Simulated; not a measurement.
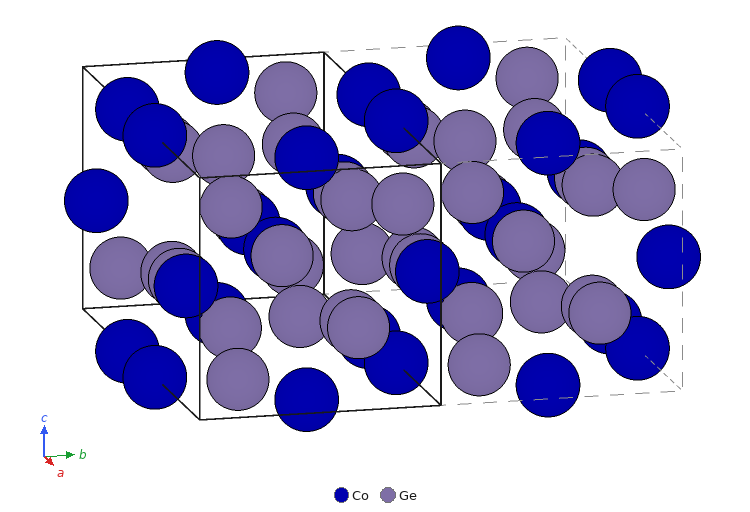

Drawn in the spheres-only manner and seen slightly off an axis. The picture spans 1×2×1 cells, one conventional unit cell being drawn with solid lines. Cell: a = 10.791 Å, b = 5.601 Å, c = 5.608 Å, α = 90.00°, β = 90.00°, γ = 90.00°.

What is this?

The stoichiometry is CoGe₂. It belongs to space group Cmce (No. 64) and has a base-centred orthorhombic lattice. Cell content 8 Co, 16 Ge; Z = 8.

Provenance: a structure listed in the Materials Project. The geometry was optimised with the program, DFT r2SCAN, scalar-relativistic, plane waves, PAW.
